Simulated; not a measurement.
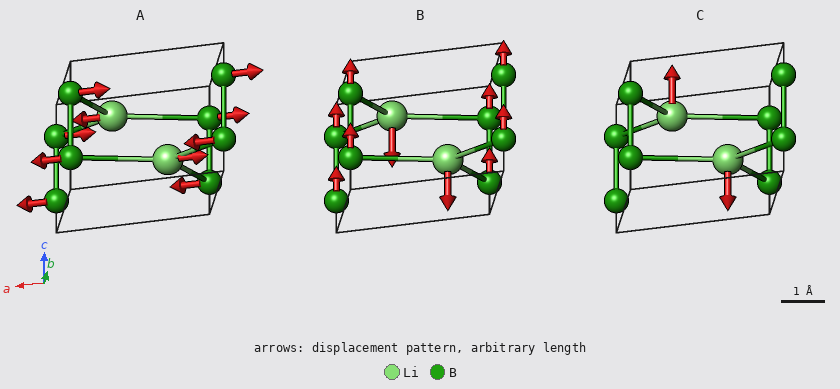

Modes of a crystal of LiB at 0.98 times its rest volume, space group P6₃/mmc (No. 194), at the zone centre (one member of each degenerate set). The red arrows are the displacements of the atoms (eigenvector over the root of the mass), of arbitrary overall length and sign. A ball-and-stick model of the cell of the calculation, seen from a free direction.

Theory: DFT PBEsol, scalar-relativistic, plane waves, PAW.

The frequencies depend somewhat on the k-mesh and the smearing.

> Give the symmetry species and the selection rules of each.

A is E₂g, Raman-active by symmetry (563 cm⁻¹). B is A₂u, infrared-active by symmetry (107i cm⁻¹). C is B₁g, silent by symmetry (neither infrared- nor Raman-active) (261 cm⁻¹). The crystal has a centre of inversion, so no mode is both. In a metal the free carriers screen the infrared response.

Timing: the PBEsol phonon run behind this needed 35 s of wall time on one thread of Intel Xeon Platinum 8488C (Sapphire Rapids), with a peak memory of 0.85 GiB. The host was shared, so the time is rough. The program was a development build.
